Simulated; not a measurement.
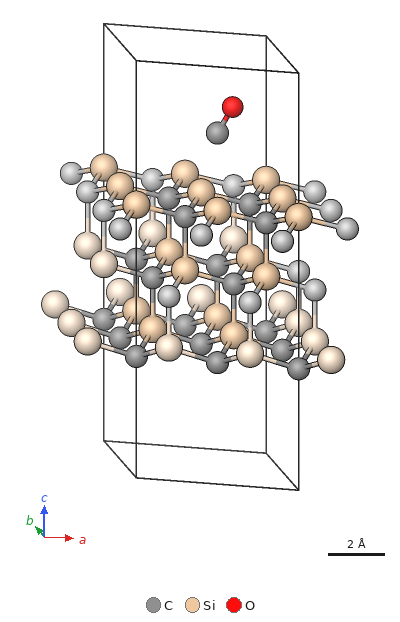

The structure as given in the input (ball-and-stick view of the cell of the calculation, with the vacuum cut short, seen slightly off an axis; neighbours outside the cell are drawn fainter). An atom can appear more than once, as a periodic image.

Single-point calculation, with input and output: Si₁₂C₁₃O (part 1 of 2)

- system: Si₁₂C₁₃O (slab, 26 atoms in the cell)
- method: DFT PBE, scalar-relativistic, plane waves, PAW, PAW set soft_1, no spin polarisation

The structure derives from an entry of the Crystallography Open Database. Figures and captions count atoms from 1; the log counts them from 0 in places.

**Input**
```yaml
crystal:
  lattice:
    - [6.1934779796, 0.0, 0.0]
    - [-3.0967389898, 5.3637092681, 0.0]
    - [0.0, 0.0, 23.6133596715]
  atoms:
    - { symbol: C, position: [0.0, 0.0, 0.1693956326] }
    - { symbol: C, position: [0.0, 0.5, 0.1693956326] }
    - { symbol: C, position: [0.5, 0.0, 0.1693956326] }
    - { symbol: C, position: [0.5, 0.5, 0.1693956326] }
    - { symbol: Si, position: [0.1666666667, 0.3333333333, 0.1961651906] }
    - { symbol: Si, position: [0.1666666667, 0.8333333333, 0.1961651906] }
    - { symbol: Si, position: [0.6666666667, 0.3333333333, 0.1961651906] }
    - { symbol: Si, position: [0.6666666667, 0.8333333333, 0.1961651906] }
    - { symbol: C, position: [0.1666666667, 0.3333333333, 0.2764738643] }
    - { symbol: C, position: [0.1666666667, 0.8333333333, 0.2764738643] }
    - { symbol: C, position: [0.6666666667, 0.3333333333, 0.2764738643] }
    - { symbol: C, position: [0.6666666667, 0.8333333333, 0.2764738643] }
    - { symbol: Si, position: [0.3333333333, 0.1666666667, 0.3012081896] }
    - { symbol: Si, position: [0.3333333333, 0.6666666667, 0.3012081896] }
    - { symbol: Si, position: [0.8333333333, 0.1666666667, 0.3012081896] }
    - { symbol: Si, position: [0.8333333333, 0.6666666667, 0.3012081896] }
    - { symbol: C, position: [0.3333333333, 0.1666666667, 0.3851557565] }
    - { symbol: C, position: [0.3333333333, 0.6666666667, 0.3851557565] }
    - { symbol: C, position: [0.8333333333, 0.1666666667, 0.3851557565] }
    - { symbol: C, position: [0.8333333333, 0.6666666667, 0.3851557565] }
    - { symbol: Si, position: [0.0, 0.0, 0.4071152858] }
    - { symbol: Si, position: [0.0, 0.5, 0.4071152858] }
    - { symbol: Si, position: [0.5, 0.0, 0.4071152858] }
    - { symbol: Si, position: [0.5, 0.5, 0.4071152858] }
    - { symbol: C, position: [0.6666666667, 0.8333333333, 0.4837668096] }
    - { symbol: O, position: [0.7603135646, 0.8333333333, 0.5263100767] }
basis:
  ecutwfc: 420
kpoints:
  mp_grid: { grid: [6, 6, 1] }
hamiltonian:
  xc: pbe
  pseudopotentials: { kind: paw, paw: { folder: soft_1 } }
scf:
  occupations: { method: gaussian, width: 0.05 }
output:
  forces: true
  eigenvalues: true
  write_density: true
  write_potential: true
  elf: true
  volumetric_format: npy
efield:
  axis: 3
  dipole_correction: true
  ramp_width: 0.04
```

Launched with:
```bash
dft run input.yaml --threads 2 --pin off --max-ram 6144MiB --backend cpu --events-out ev --progress --plain --runs-dir out
```

**Log**
```
Engine: dft, aarch64-unknown-linux-gnu
Pseudopotentials: kind: paw
Pseudopotential: C, paw, valence charge 4, recommended cutoff 420 eV (normal), [file]
Pseudopotential: Si, paw, valence charge 4, recommended cutoff 420 eV (normal), [file]
Pseudopotential: O, paw, valence charge 6, recommended cutoff 420 eV (normal), [file]
Functional definition: PBE
  parameter kappa = 0.804
  parameter beta = 0.06672455060314922
  exchange = pbe_x(kappa = kappa, mu = beta*pi^2/3)
  correlation = pbe_c(beta = beta)
Crystal: 26 atoms, lattice volume = 784.436 Å³
Basis set: ecut = 420 eV, 15373 PW (Γ), exchange–correlation on 90×90×320 points (8 copies of the dense FFT grid, shifted against one another)
Bands: 79, of which v1, the nominal top of the filled ones, is band 53 counted from 1 (52 counted from 0)
Symmetry: 1 space group operations
Space group: P1 (ITA 1), of the structure as read, at distance tolerance 9.2e-5 Å
k-points: 20 of 36 (time reversal used)
Non-local potential: C, projectors of the file, l = 0: 2, l = 1: 2, l = 2: 1
Non-local potential: Si, projectors of the file, l = 0: 2, l = 1: 2, l = 2: 1
Non-local potential: O, projectors of the file, l = 0: 2, l = 1: 2, l = 2: 1
PAW form: soft (Blöchl's): semilocal exchange-correlation on the pseudo side does not see the compensation charge
PAW one-centre angular grid: C, 110 points (default); XC on 64 Gauss nodes
PAW one-centre angular grid: Si, 110 points (default); XC on 64 Gauss nodes
PAW one-centre angular grid: O, 110 points (default); XC on 64 Gauss nodes
Initial density: superposition of atomic densities (neutral atoms: chi_scale 0, normalization atom)
Initial wavefunctions: pseudopotential atomic-orbital guess
Functional: x = pbe(κ = 0.804, μ = 0.2195149727645171), c = pbe(β = 0.06672455060314922)
SCF iter   1: F=—  HF=-11475.808973 eV  |F-HF|=—  |Δ(HF+E_count)|=         —  Δρ=9.11e-2  dr2=2.13e2  ethr=3.10e-3  p=0.000 e·Å  D=9.38e-8 V/Å  ΔV_dip=-0.00 eV  dr2_dipole=6.15e1  V_vac-E_F(+/−)=8.17/8.17 eV  ⟨swp⟩=8.9  Hψ=9574  notcnv=0  defer=236
efield: sawtooth ramp at fractional position 0.8279 (placed from the atoms, in the widest stretch of the axis that holds none; the zero of the levels goes with the place), width 0.0400; the density the first Hamiltonian is built on has a dipole p = 0.000 e·Å; the dipole correction subtracts the counter field D = 9.38e-8 V/Å, which shifts the + side's vacuum level by -0.00 eV against the − side's; the planar-averaged density in the ramp window peaks in size at 2.3e-7 e/Å³
preconditioner: auto → Resta (q_TF=auto, 1.954 Å⁻¹)  ε∞=2.3  [insulator: Δε(μ)=1.998 eV  Ē_g=11.828 eV  σ=0.050 eV  W_gap=1.00  n_scr=80 (ndim 8)  ℏωp=13.5 eV  f_vac=0.557  D(μ)=0.00/eV (n_scr^D=0)  ε∞_Penn≈2.3  vacuum switching on, ρ_ref=1.0e-2 e/Å³]
SCF iter   2: F=—  HF=-11867.562411 eV  |F-HF|=—  |Δ(HF+E_count)|=    3.92e2  Δρ=2.06e-1  dr2=1.32e4  ethr=3.10e-3  p=5.167 e·Å  D=1.19e0 V/Å  ΔV_dip=-28.15 eV  dr2_dipole=1.07e4  V_vac-E_F(+/−)=-5.21/22.94 eV  ⟨swp⟩=30.6  Hψ=28505  notcnv=0  defer=425  recentre
preconditioner: auto → LDOS  [metal: Δε(μ)=0.023 eV  Ē_g=14.450 eV  σ=0.050 eV  W_gap=0.25  n_scr=80 (ndim 8)  ℏωp=13.4 eV  f_vac=0.568  D(μ)=10.99/eV (n_scr^D=64)  β→1.0]
SCF iter   3: F=—  HF=-11466.696582 eV  |F-HF|=—  |Δ(HF+E_count)|=    4.01e2  Δρ=7.63e-2  dr2=1.76e2  ethr=3.10e-3  p=0.099 e·Å  D=2.29e-2 V/Å  ΔV_dip=-0.54 eV  dr2_dipole=5.55e1  V_vac-E_F(+/−)=7.71/8.25 eV  ⟨swp⟩=13.2  Hψ=13517  notcnv=0  defer=386
SCF iter   4: F=—  HF=-11458.253575 eV  |F-HF|=—  |Δ(HF+E_count)|=    8.44e0  Δρ=6.14e-2  dr2=3.69e1  ethr=3.10e-3  p=0.191 e·Å  D=4.41e-2 V/Å  ΔV_dip=-1.04 eV  dr2_dipole=8.83e-2  V_vac-E_F(+/−)=7.93/8.98 eV  ⟨swp⟩=7.8  Hψ=2991  notcnv=0  defer=403
SCF iter   5: F=—  HF=-11453.607951 eV  |F-HF|=—  |Δ(HF+E_count)|=    4.65e0  Δρ=4.39e-2  dr2=1.47e2  ethr=3.10e-3  p=0.707 e·Å  D=1.63e-1 V/Å  ΔV_dip=-3.85 eV  dr2_dipole=6.17e1  V_vac-E_F(+/−)=4.59/8.44 eV  ⟨swp⟩=8.5  Hψ=4613  notcnv=0  defer=371  recentre
SCF iter   6: F=—  HF=-11451.974543 eV  |F-HF|=—  |Δ(HF+E_count)|=    1.63e0  Δρ=3.69e-2  dr2=8.03e1  ethr=3.10e-3  p=0.535 e·Å  D=1.23e-1 V/Å  ΔV_dip=-2.91 eV  dr2_dipole=2.91e1  V_vac-E_F(+/−)=4.65/7.55 eV  ⟨swp⟩=8.3  Hψ=3869  notcnv=0  defer=360
SCF iter   7: F=—  HF=-11448.186437 eV  |F-HF|=—  |Δ(HF+E_count)|=    3.79e0  Δρ=1.70e-2  dr2=4.45e0  ethr=3.10e-3  p=0.740 e·Å  D=1.71e-1 V/Å  ΔV_dip=-4.03 eV  dr2_dipole=5.55e-1  V_vac-E_F(+/−)=2.72/6.74 eV  ⟨swp⟩=6.2  Hψ=3315  notcnv=0  defer=377
SCF iter   8: F=—  HF=-11449.461620 eV  |F-HF|=—  |Δ(HF+E_count)|=    1.28e0  Δρ=2.25e-2  dr2=7.77e1  ethr=3.10e-3  p=0.764 e·Å  D=1.76e-1 V/Å  ΔV_dip=-4.16 eV  dr2_dipole=3.10e1  V_vac-E_F(+/−)=2.00/6.14 eV  ⟨swp⟩=5.8  Hψ=2199  notcnv=0  defer=372  recentre
SCF iter   9: F=—  HF=-11447.640624 eV  |F-HF|=—  |Δ(HF+E_count)|=    1.82e0  Δρ=5.75e-3  dr2=2.51e0  ethr=3.10e-3  p=0.760 e·Å  D=1.75e-1 V/Å  ΔV_dip=-4.14 eV  dr2_dipole=5.02e-1  V_vac-E_F(+/−)=2.38/6.51 eV  ⟨swp⟩=5.0  Hψ=2099  notcnv=0  defer=375
SCF iter  10: F=—  HF=-11447.603054 eV  |F-HF|=—  |Δ(HF+E_count)|=   3.76e-2  Δρ=7.16e-3  dr2=6.62e0  ethr=2.37e-3  p=0.521 e·Å  D=1.20e-1 V/Å  ΔV_dip=-2.84 eV  dr2_dipole=3.33e0  V_vac-E_F(+/−)=3.85/6.68 eV  ⟨swp⟩=3.5  Hψ=2017  notcnv=0  defer=362  recentre
SCF iter  11: F=—  HF=-11447.540582 eV  |F-HF|=—  |Δ(HF+E_count)|=   6.25e-2  Δρ=5.00e-3  dr2=1.70e0  ethr=2.37e-3  p=0.366 e·Å  D=8.44e-2 V/Å  ΔV_dip=-1.99 eV  dr2_dipole=6.07e-1  V_vac-E_F(+/−)=4.59/6.58 eV  ⟨swp⟩=3.4  Hψ=1613  notcnv=0  defer=357
SCF iter  12: F=—  HF=-11447.499652 eV  |F-HF|=—  |Δ(HF+E_count)|=   4.09e-2  Δρ=2.63e-3  dr2=5.90e-1  ethr=1.60e-3  p=0.323 e·Å  D=7.45e-2 V/Å  ΔV_dip=-1.76 eV  dr2_dipole=2.24e-1  V_vac-E_F(+/−)=4.84/6.60 eV  ⟨swp⟩=1.2  Hψ=1677  notcnv=0  defer=357
SCF iter  13: F=—  HF=-11447.482217 eV  |F-HF|=—  |Δ(HF+E_count)|=   1.74e-2  Δρ=3.77e-4  dr2=1.39e-3  ethr=5.56e-4  p=0.321 e·Å  D=7.40e-2 V/Å  ΔV_dip=-1.75 eV  dr2_dipole=3.76e-5  V_vac-E_F(+/−)=4.86/6.61 eV  ⟨swp⟩=1.9  Hψ=1380  notcnv=0  defer=357
SCF iter  14: F=—  HF=-11447.480946 eV  |F-HF|=—  |Δ(HF+E_count)|=   1.27e-3  Δρ=2.00e-4  dr2=2.37e-3  ethr=1.31e-6  p=0.317 e·Å  D=7.32e-2 V/Å  ΔV_dip=-1.73 eV  dr2_dipole=8.99e-4  V_vac-E_F(+/−)=4.88/6.60 eV  ⟨swp⟩=3.4  Hψ=3063  notcnv=0  defer=358
SCF iter  15: F=—  HF=-11447.480873 eV  |F-HF|=—  |Δ(HF+E_count)|=   7.28e-5  Δρ=7.65e-5  dr2=2.92e-4  ethr=1.31e-6  p=0.316 e·Å  D=7.29e-2 V/Å  ΔV_dip=-1.72 eV  dr2_dipole=8.71e-5  V_vac-E_F(+/−)=4.87/6.60 eV  ⟨swp⟩=1.2  Hψ=1227  notcnv=0  defer=358
SCF iter  16: F=—  HF=-11447.480875 eV  |F-HF|=—  |Δ(HF+E_count)|=   1.81e-6  Δρ=2.77e-5  dr2=3.87e-5  ethr=2.76e-7  p=0.315 e·Å  D=7.27e-2 V/Å  ΔV_dip=-1.72 eV  dr2_dipole=1.02e-5  V_vac-E_F(+/−)=4.87/6.59 eV  ⟨swp⟩=1.4  Hψ=1231  notcnv=0  defer=357
SCF iter  17: F=—  HF=-11447.480449 eV  |F-HF|=—  |Δ(HF+E_count)|=   4.26e-4  Δρ=9.37e-6  dr2=9.33e-7  ethr=3.65e-8  p=0.315 e·Å  D=7.26e-2 V/Å  ΔV_dip=-1.72 eV  dr2_dipole=3.30e-8  V_vac-E_F(+/−)=4.87/6.59 eV  ⟨swp⟩=2.1  Hψ=2195  notcnv=0  defer=357
SCF iter  18: F=—  HF=-11447.480449 eV  |F-HF|=—  |Δ(HF+E_count)|=   4.46e-7  Δρ=3.51e-6  dr2=1.52e-7  ethr=8.81e-10  p=0.315 e·Å  D=7.26e-2 V/Å  ΔV_dip=-1.71 eV  dr2_dipole=2.51e-9  V_vac-E_F(+/−)=4.87/6.59 eV  ⟨swp⟩=2.6  Hψ=2377  notcnv=0  defer=357
SCF iter  19: F=-11447.480449 eV  HF=-11447.480449 eV  |F-HF|=4.70e-8  |Δ(HF+E_count)|=   5.02e-8  Δρ=1.54e-6  dr2=3.33e-8  ethr=9.43e-11  p=0.315 e·Å  D=7.26e-2 V/Å  ΔV_dip=-1.71 eV  dr2_dipole=3.89e-9  V_vac-E_F(+/−)=4.87/6.59 eV  ⟨swp⟩=40.5  Hψ=23246  notcnv=0
SCF 1 converged in 19 iterations: F = -11447.480449 eV  dr2 = 3.33e-8
  greatest PAW one-centre occupation: 0.888 electrons in one spin orbital (limit 2), on the O atom at site 25 (counted from 0), in its partial waves of l = 0
```

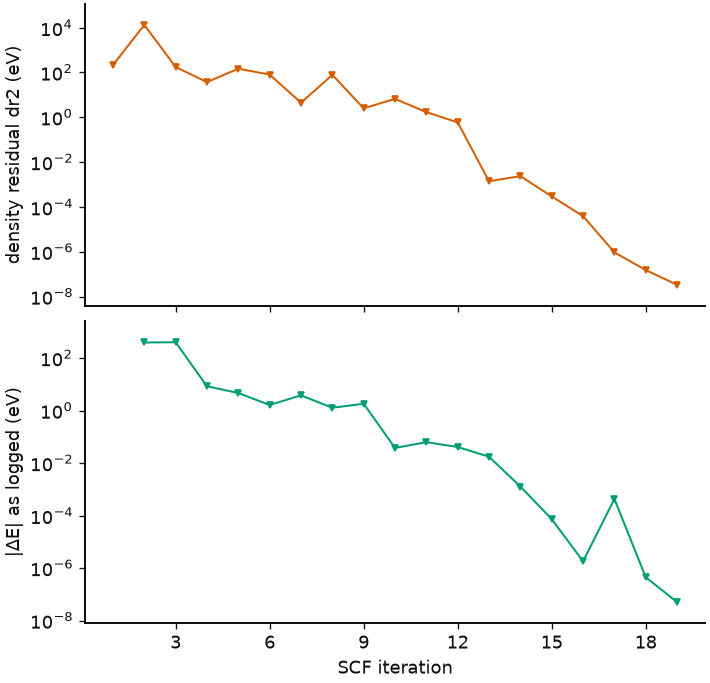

Convergence of the self-consistent field: density residual dr2 and size of the energy change against the SCF iteration. The residual falls unevenly and jumps up by a factor of two or more 4 times on the way down.

Cost: the PBE single point behind this (26 atoms in its input) took 2.3 min of wall time on 2 threads of Arm Neoverse V2, with a peak memory of 1.7 GiB. The host was shared, and the program was a development build.
